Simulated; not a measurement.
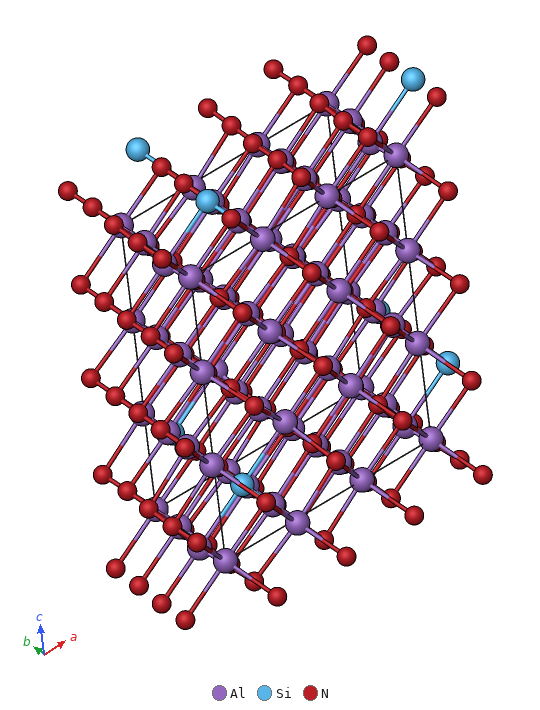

The structure above is drawn in ball-and-stick style and viewed slightly off an axis. The wireframe shows the simulation cell. A few atoms beyond the faces are included.

The box has a = 8.35 Å, b = 8.35 Å, c = 8.35 Å, α = 60.00°, β = 60.00°, γ = 60.00°.

Pairs joined by sticks: Al–N up to 2.41 Å, Al–Si up to 3.02 Å (cut-off distances).

The composition is Al$_{27}$SiN$_{26}$.

Q: Identify the Bravais lattice.

A: Face-centred cubic.

Q: Describe the environment of the Si atoms.

A: Six Al in an octahedral arrangement at about 2.1 Å.

Q: How many neighbours does N have, and of what kind?

A: Each N has six Al in a distorted octahedral arrangement at about 1.9 to 2.0 Å.

Q: What is the topology of the bonding, in broad terms?

A: The bonds build a three-dimensional framework.

Origin of the cell: an entry, possibly a prediction, of the Crystallography Open Database, repeated into a supercell with a point defect put in. The atoms were relaxed in a fixed cell with DFT, PBE, plane-wave PAW, scalar-relativistic.

At this level of theory the cell isn't at rest (compressed, at 41 GPa), so its distances can differ from those at equilibrium, the more so the softer the solid.

Run time: the run behind this (54 atoms in its input) took 2.1 min (wall time) on one thread of Arm Neoverse V1. Command: `dft run input.yaml --threads 1 --pin off --max-ram 3072MiB --backend cpu --events-out ev --progress --plain --runs-dir out`. The host was shared, and the program was a development build.
